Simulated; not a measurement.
Single-point calculation, with input and output: Zn36O35 (charge +2) (part 2 of 2)

The same run, continued: Zn36O35 (defect cell, 71 atoms in the cell, total charge +2); DFT, PBE, plane waves, PAW, no spin polarisation; cutoff 450.3 eV, 3×3×3 k-mesh, Gaussian smearing of 0.01 eV. The structure derives from a Materials Project entry.

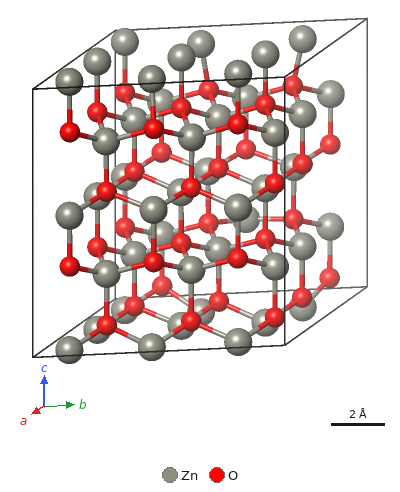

**Figure 1.** The structure (ball-and-stick view of the cell of the calculation, seen slightly off an axis).

Output, continued
```
  k-point 0: bands = ["-11.2577", "-10.9494", "-10.9494", "-10.9463", "-10.9342", "-10.8839", "-10.8839", "-10.7478", "-10.7152", "-10.7152", ... 161 levels left out ..., "2.3156", "2.3279", "2.3290", "2.3290", "2.3479", "2.3479", "2.3645", "2.3678", "2.3678", "2.3767", "2.3792", "2.3792", "2.3849", "2.3873", "2.3873", "2.3956", "2.3975", "2.4004", "2.4004", "2.4095", "2.4095", "2.4114", "2.4236", "2.4236", "2.4328", "2.4328", "2.4579", "2.4579", "2.4603",
      "2.5051", "2.5051", "2.5105", "2.5265", "2.5265", "2.5267", "2.6037", "2.6037", "2.6303", "2.6303", "2.6349", "2.6509", "2.6883", "2.7223", "2.7223", "2.7223", "2.8464", "2.8464", "2.8808", "2.8923", "2.8923", "2.9074", "2.9662", "2.9818", "2.9818", "3.0636", "3.1412", "3.1412", "3.2090", "3.2384", "3.2617", "3.2617", "3.4051", "3.4293", "3.4293", "3.5052", "3.5785", "3.5785", "3.6069", "3.6581",
      "3.6581", "3.6601", "3.6776", "3.6776", "3.7060", "3.7060", "3.7269", "3.7709", "3.8208", "3.8208", "4.0498", "4.0498", "4.1441", "4.1441", "4.2745", "4.3516", "4.4023", "4.4023", "4.4341", "4.4945", "4.4945", "4.5382", "4.5618", "4.7912", "4.7912", "4.8244", "4.8697", "4.8697", "4.9138", "4.9236", "4.9236", "4.9450", "5.0636", "5.0636", "5.1709", "5.2256", "5.2256", "5.2508", "5.2508", "5.3278",
      "5.3278", "5.3343", "5.3539", "5.3539", "5.3745", "5.3969", "5.4247", "5.4247", "5.4263", "5.4656", "5.4845", "5.4845", "5.4944", "5.5036", "5.5036", "5.5124", "5.5669", "5.5688", "5.5688", "5.6344", "5.7320", "5.7320", "5.8710", "5.8710", "5.8884", "5.8884", "5.9330", "5.9330", "5.9556", "6.0242", "6.1199", "6.1236", "6.1236", "6.2146", "6.2146", "6.3114", "6.3114", "6.5454", "6.6613", "6.6613",
      "7.2625", "9.3692", "9.8324", "10.1520", "10.4250", "10.4250", "10.8326", "10.8401", "10.8401", "11.1103", "11.3450", "11.5751", "11.5751", "11.7660", "11.8168", "11.8168", "11.8438", "11.9078", "11.9078", "11.9407", "11.9407", "11.9483", "12.7385", "12.7385", "13.1883", "13.7478", "13.7929", "13.7929", "14.0318", "14.0710", "14.0710", "14.0974", "14.1139", "14.1717", "14.1717", "14.3835", "14.4463", "14.4463", "14.4576", "14.5154",
      "14.5154", "14.5251", "14.5251", "14.5546", "14.6817", "14.6817", "14.6939", "14.7478", "14.7478", "14.8420", "14.8420"]
  k-point 1: bands = ["-11.2306", "-11.0657", "-10.9419", "-10.9419", "-10.8797", "-10.8797", "-10.8323", "-10.7545", "-10.7545", "-10.7372", ... 161 levels left out ..., "2.3151", "2.3151", "2.3178", "2.3180", "2.3324", "2.3324", "2.3578", "2.3612", "2.3612", "2.3799", "2.3799", "2.3855", "2.4023", "2.4024", "2.4024", "2.4183", "2.4185", "2.4185", "2.4247", "2.4247", "2.4424", "2.4536", "2.4616", "2.4616", "2.4757", "2.4757", "2.4879", "2.5007", "2.5007",
      "2.5142", "2.5142", "2.5226", "2.5245", "2.5245", "2.5331", "2.5648", "2.5648", "2.5890", "2.5902", "2.5902", "2.6241", "2.6256", "2.6742", "2.6742", "2.9228", "2.9922", "3.0250", "3.0532", "3.0532", "3.0625", "3.0922", "3.0922", "3.1256", "3.1256", "3.1375", "3.1588", "3.1865", "3.1865", "3.1972", "3.2580", "3.2580", "3.3863", "3.3863", "3.4050", "3.4679", "3.4679", "3.4722", "3.5901", "3.5901",
      "3.5970", "3.6562", "3.6868", "3.6868", "3.7187", "3.7871", "3.7871", "3.8372", "3.8578", "3.8578", "3.8984", "4.0047", "4.0047", "4.3134", "4.3340", "4.3340", "4.3974", "4.3974", "4.4771", "4.5503", "4.5503", "4.6546", "4.6546", "4.6772", "4.6924", "4.6924", "4.7118", "4.7694", "4.8501", "4.8501", "4.9334", "4.9334", "4.9341", "4.9675", "4.9675", "4.9920", "5.0911", "5.0912", "5.0912", "5.1499",
      "5.2388", "5.2388", "5.2389", "5.2493", "5.2827", "5.3122", "5.3122", "5.4224", "5.4224", "5.5032", "5.6815", "5.6815", "5.6885", "5.7196", "5.7411", "5.7411", "5.7954", "5.7954", "5.8076", "5.8186", "5.8319", "5.8319", "5.8824", "5.8824", "5.9159", "5.9159", "5.9178", "5.9178", "5.9560", "5.9652", "6.0225", "6.0542", "6.0588", "6.0588", "6.1089", "6.1089", "6.4184", "6.4184", "6.6320", "6.6320",
      "7.8784", "8.8056", "9.6639", "10.4436", "10.4436", "10.6997", "10.8885", "10.9066", "10.9066", "10.9230", "11.1753", "11.1753", "11.2584", "11.2603", "11.2603", "11.4839", "11.9450", "12.5044", "12.5044", "12.5906", "12.5906", "12.6255", "12.7992", "12.8761", "12.8761", "13.4143", "13.4143", "13.5200", "13.6194", "13.6194", "13.9989", "14.0773", "14.0773", "14.1300", "14.1347", "14.3372", "14.3844", "14.3844", "14.4552", "14.5043",
      "14.5043", "14.6336", "14.6693", "14.6693", "14.7555", "14.7555", "14.8429", "14.8429", "14.9133", "14.9255", "14.9255"]
  k-point 2: bands = ["-11.2026", "-11.0635", "-10.9876", "-10.9164", "-10.9047", "-10.8683", "-10.8129", "-10.7862", "-10.7528", "-10.7302", ... 161 levels left out ..., "2.3374", "2.3395", "2.3517", "2.3518", "2.3653", "2.3680", "2.3750", "2.3778", "2.3828", "2.3843", "2.3902", "2.3939", "2.3983", "2.4013", "2.4050", "2.4088", "2.4153", "2.4164", "2.4269", "2.4276", "2.4446", "2.4575", "2.4586", "2.4661", "2.4689", "2.4805", "2.4859", "2.4963", "2.4964",
      "2.5226", "2.5242", "2.5322", "2.5389", "2.5499", "2.5592", "2.5972", "2.6104", "2.6111", "2.6235", "2.6319", "2.6427", "2.6448", "2.6710", "2.6882", "2.6980", "2.7193", "2.8113", "2.8324", "2.8514", "2.8653", "2.9489", "2.9912", "2.9971", "3.0441", "3.0767", "3.0903", "3.1469", "3.1548", "3.1782", "3.2667", "3.2820", "3.3148", "3.3188", "3.3824", "3.4031", "3.4294", "3.4873", "3.5266", "3.5811",
      "3.6316", "3.7831", "3.8909", "3.8913", "3.9881", "3.9899", "4.0357", "4.0727", "4.0937", "4.1175", "4.1619", "4.2196", "4.2271", "4.3179", "4.3319", "4.3479", "4.3634", "4.4094", "4.4107", "4.4382", "4.4678", "4.4870", "4.5158", "4.5801", "4.6571", "4.7539", "4.8982", "4.9525", "4.9948", "5.0000", "5.0267", "5.0325", "5.0908", "5.1574", "5.1904", "5.2138", "5.2215", "5.2352", "5.2573", "5.2582",
      "5.2815", "5.2892", "5.3088", "5.3472", "5.3601", "5.3854", "5.3872", "5.4097", "5.4307", "5.4310", "5.4540", "5.4766", "5.4843", "5.4920", "5.4980", "5.5085", "5.5246", "5.5252", "5.5447", "5.5800", "5.6071", "5.6377", "5.6929", "5.7157", "5.7918", "5.8420", "5.8654", "5.8846", "5.9524", "5.9888", "6.0242", "6.0263", "6.0502", "6.0628", "6.0995", "6.1903", "6.2376", "6.3340", "6.4813", "6.5764",
      "8.0814", "9.1813", "9.7680", "10.1695", "10.1905", "10.3310", "10.7562", "10.9712", "11.0666", "11.3823", "11.4986", "11.5739", "11.6799", "11.7684", "11.8673", "11.9352", "12.1640", "12.2584", "12.2758", "12.2869", "12.3703", "12.4467", "12.4703", "12.6402", "13.0447", "13.0749", "13.1176", "13.2924", "13.4128", "13.4265", "13.5062", "13.7261", "13.8398", "13.8602", "13.9655", "14.1460", "14.1933", "14.3651", "14.4576", "14.4604",
      "14.5247", "14.5923", "14.6185", "14.6769", "14.7194", "14.7894", "14.8236", "14.8617", "14.9278", "14.9590", "14.9804"]
  k-point 6: bands = ["-11.0979", "-11.0891", "-11.0714", "-10.9735", "-10.8799", "-10.8615", "-10.8166", "-10.8023", "-10.7758", "-10.7541", ... 161 levels left out ..., "2.3333", "2.3361", "2.3434", "2.3472", "2.3658", "2.3676", "2.3736", "2.3821", "2.3882", "2.3904", "2.3904", "2.3974", "2.4032", "2.4101", "2.4127", "2.4216", "2.4240", "2.4359", "2.4407", "2.4418", "2.4568", "2.4570", "2.4684", "2.4742", "2.4871", "2.4923", "2.4970", "2.5161", "2.5175",
      "2.5264", "2.5294", "2.5315", "2.5462", "2.5468", "2.5500", "2.5723", "2.5737", "2.5745", "2.6008", "2.6132", "2.6294", "2.6380", "2.6470", "2.6691", "2.8432", "2.8886", "2.9057", "2.9446", "2.9847", "2.9971", "3.0076", "3.0507", "3.0593", "3.0759", "3.0765", "3.1080", "3.1185", "3.1626", "3.1634", "3.2154", "3.2634", "3.2752", "3.3282", "3.3475", "3.3847", "3.5601", "3.6667", "3.6975", "3.6993",
      "3.7389", "3.7439", "3.7949", "3.8117", "3.8876", "4.0666", "4.0732", "4.0859", "4.1289", "4.1368", "4.1552", "4.2742", "4.2997", "4.3554", "4.4202", "4.4381", "4.4651", "4.5081", "4.5123", "4.5195", "4.5397", "4.5811", "4.5834", "4.6437", "4.7061", "4.7249", "4.8077", "4.8108", "4.8374", "4.9181", "4.9294", "4.9419", "4.9774", "4.9910", "5.0177", "5.0457", "5.0986", "5.1058", "5.1884", "5.2099",
      "5.2230", "5.2635", "5.2638", "5.2786", "5.2911", "5.2972", "5.3277", "5.3548", "5.3955", "5.4163", "5.4968", "5.5048", "5.5053", "5.5345", "5.5514", "5.5691", "5.5981", "5.6039", "5.6273", "5.6404", "5.6450", "5.6787", "5.6834", "5.6923", "5.7233", "5.7373", "5.7806", "5.7987", "5.9658", "5.9706", "5.9812", "6.0510", "6.1090", "6.1283", "6.1705", "6.2691", "6.2849", "6.3192", "6.3193", "6.3629",
      "8.8614", "9.2343", "9.3519", "9.6594", "9.9809", "10.0453", "10.7113", "11.2835", "11.3630", "11.5094", "11.7728", "11.7779", "11.8970", "11.9957", "11.9967", "12.1104", "12.2331", "12.2356", "12.2784", "12.4332", "12.4592", "12.5219", "12.5846", "12.6978", "12.8026", "12.8235", "13.0567", "13.1168", "13.1871", "13.2539", "13.3917", "13.4273", "13.6447", "13.7135", "13.8026", "13.8543", "14.0549", "14.1686", "14.1820", "14.4731",
      "14.4811", "14.6631", "14.7049", "14.7090", "14.8421", "14.9031", "14.9250", "14.9526", "15.0109", "15.0561", "15.0620"]
```

This output came from the following input.

Input
```yaml
crystal:
  lattice:
    - [9.8381723232, 0.0, 0.0]
    - [-4.9190861616, -8.5201071587, 0.0]
    - [0.0, 0.0, -10.586466353]
  atoms:
    - { symbol: Zn, position: [0.1111490676, 0.5553135502, 0.2965663602] }
    - { symbol: Zn, position: [0.111149207, 0.5553155735, 0.7470146715] }
    - { symbol: Zn, position: [0.4461591702, 0.55658136, 0.2526885942] }
    - { symbol: Zn, position: [0.4492994376, 0.5581644288, 0.7465270871] }
    - { symbol: Zn, position: [0.1098752152, 0.2203020416, 0.2526891857] }
    - { symbol: Zn, position: [0.1083022234, 0.2171649494, 0.7465271461] }
    - { symbol: Zn, position: [0.7774030443, 0.5565814572, 0.2526893852] }
    - { symbol: Zn, position: [0.7758484331, 0.5581621812, 0.746528733] }
    - { symbol: Zn, position: [0.444478655, 0.221979492, 0.2505659049] }
    - { symbol: Zn, position: [0.4444810396, 0.2219813361, 0.7498112547] }
    - { symbol: Zn, position: [0.1098757122, 0.8890501973, 0.2526891074] }
    - { symbol: Zn, position: [0.1083008063, 0.8906196339, 0.746526222] }
    - { symbol: Zn, position: [0.7774037641, 0.2202988888, 0.2526901001] }
    - { symbol: Zn, position: [0.7758462792, 0.2171675288, 0.7465275461] }
    - { symbol: Zn, position: [0.4461572597, 0.8890528833, 0.252688185] }
    - { symbol: Zn, position: [0.4493019788, 0.8906194162, 0.7465258966] }
    - { symbol: Zn, position: [0.7778144444, 0.8886459228, 0.2502032246] }
    - { symbol: Zn, position: [0.7778145891, 0.8886480994, 0.7487289522] }
    - { symbol: Zn, position: [0.8833173799, 0.4413990002, 0.5047027232] }
    - { symbol: Zn, position: [0.8419689688, 0.4207200411, 0.9846992105] }
    - { symbol: Zn, position: [0.2250643079, 0.441398068, 0.5047064965] }
    - { symbol: Zn, position: [0.2457377821, 0.4207195759, 0.9846960155] }
    - { symbol: Zn, position: [0.8881129993, 0.1092454937, 0.4989730115] }
    - { symbol: Zn, position: [0.8876633806, 0.1083428583, 0.9979752244] }
    - { symbol: Zn, position: [0.5548378463, 0.4426918803, 0.4987070349] }
    - { symbol: Zn, position: [0.5559182105, 0.4448487295, 1.0010050177] }
    - { symbol: Zn, position: [0.2237687722, 0.1116248744, 0.4987003371] }
    - { symbol: Zn, position: [0.2216156031, 0.1105464388, 1.0010106184] }
    - { symbol: Zn, position: [0.8881129726, 0.7783481358, 0.4989718263] }
    - { symbol: Zn, position: [0.887666087, 0.7787933474, 0.9979772002] }
    - { symbol: Zn, position: [0.554837337, 0.1116263259, 0.4987028631] }
    - { symbol: Zn, position: [0.555915834, 0.1105482053, 1.0010079533] }
    - { symbol: Zn, position: [0.2250631241, 0.7831447335, 0.5047084308] }
    - { symbol: Zn, position: [0.2457391071, 0.8244945656, 0.984693936] }
    - { symbol: Zn, position: [0.5572160193, 0.7783485414, 0.4989694444] }
    - { symbol: Zn, position: [0.5581115546, 0.7787939239, 0.9979788035] }
    - { symbol: O, position: [0.111147125, 0.555311891, 0.556373368] }
    - { symbol: O, position: [0.4443982112, 0.5570155524, 0.0617443055] }
    - { symbol: O, position: [0.4462066278, 0.5560397084, 0.5594073043] }
    - { symbol: O, position: [0.1094421394, 0.2220621067, 0.0617441609] }
    - { symbol: O, position: [0.1104225399, 0.2202546324, 0.5594068905] }
    - { symbol: O, position: [0.7796032944, 0.5570157786, 0.0617454624] }
    - { symbol: O, position: [0.7768159664, 0.55603884, 0.5594080846] }
    - { symbol: O, position: [0.4444836924, 0.2219827347, 0.0600789976] }
    - { symbol: O, position: [0.4444787295, 0.2219787796, 0.5611290326] }
    - { symbol: O, position: [0.1094438599, 0.8868572564, 0.0617445378] }
    - { symbol: O, position: [0.1104221507, 0.8896481655, 0.559406203] }
    - { symbol: O, position: [0.7796036873, 0.222061588, 0.0617446579] }
    - { symbol: O, position: [0.7768141551, 0.2202565818, 0.5594070093] }
    - { symbol: O, position: [0.4443983356, 0.8868592083, 0.0617434707] }
    - { symbol: O, position: [0.4462072131, 0.88964835, 0.5594064813] }
    - { symbol: O, position: [0.7778144208, 0.8886439294, 0.0605209728] }
    - { symbol: O, position: [0.777812841, 0.888646085, 0.5604262356] }
    - { symbol: O, position: [0.8870927831, 0.4432842435, 0.3107299188] }
    - { symbol: O, position: [0.8889621974, 0.444221202, 0.8075359869] }
    - { symbol: O, position: [0.2231757428, 0.4432840361, 0.3107340977] }
    - { symbol: O, position: [0.2222427866, 0.4442210168, 0.8075329474] }
    - { symbol: O, position: [0.8888256506, 0.1106704403, 0.3097901704] }
    - { symbol: O, position: [0.88893727, 0.1108937228, 0.8103109931] }
    - { symbol: O, position: [0.5554360056, 0.443890686, 0.3092930333] }
    - { symbol: O, position: [0.5556668968, 0.4443522641, 0.8124258123] }
    - { symbol: O, position: [0.2225660852, 0.1110214558, 0.3092867661] }
    - { symbol: O, position: [0.2221116138, 0.1107962812, 0.8124297556] }
    - { symbol: O, position: [0.8888256182, 0.7776319133, 0.3097900904] }
    - { symbol: O, position: [0.8889379463, 0.7775260451, 0.8103125548] }
    - { symbol: O, position: [0.5554345776, 0.1110220726, 0.3092887694] }
    - { symbol: O, position: [0.555666137, 0.1107967868, 0.812428024] }
    - { symbol: O, position: [0.2231764842, 0.7793696844, 0.3107372626] }
    - { symbol: O, position: [0.2222431015, 0.7775033853, 0.8075302472] }
    - { symbol: O, position: [0.555789485, 0.7776333916, 0.3097883204] }
    - { symbol: O, position: [0.5555701884, 0.7775264717, 0.8103135579] }
  host:
    lattice:
      - [3.2793907744, 0.0, 0.0]
      - [-1.6396953872, 2.8400357196, 0.0]
      - [0.0, 0.0, 5.2932331765]
    atoms:
      - { symbol: Zn, position: [0.6666666667, 0.3333333333, 0.5006044112] }
      - { symbol: Zn, position: [0.3333333333, 0.6666666667, 0.0006044112] }
      - { symbol: O, position: [0.6666666667, 0.3333333333, 0.8797055888] }
      - { symbol: O, position: [0.3333333333, 0.6666666667, 0.3797055888] }
total_charge: 2
basis:
  ecutwfc: "33.1 Ry"
  xc_grid: 2
kpoints:
  mp_grid: { grid: [3, 3, 3], shift: [0.0, 0.0, 0.0] }
hamiltonian:
  xc: pbe
scf:
  occupations: { method: gaussian, width: 0.01 }
output:
  forces: true
  eigenvalues: true
```

Launched with:
```bash
dft run input.yaml --threads 8 --pin off --max-ram 20480MiB --backend cpu --events-out ev --progress --plain --runs-dir out
```

Key numbers

| quantity | value |
| --- | --- |
| outcome | converged |
| electrons treated | 640 |
| free energy | −139373.3719 eV |
| Fermi energy | 6.962 eV |
| gap on the k-point mesh | 0.60 eV |
| largest force (length of the vector) | 0.007 eV/Å |
| hardware | 8 threads of Intel Xeon @ 2.70GHz, 189 GiB of memory available, shared host |
| wall time | 68 s (CPU time 8.8 min) |
| peak memory | 11 GiB |

Remarks

Settings noted for this run: basis.ecutwfc set to 33.1 Ry (from 420); kpoints.mp_grid.grid set to [3, 3, 3] (from [2, 2, 2]). The program warns: the structure was made exactly symmetric.
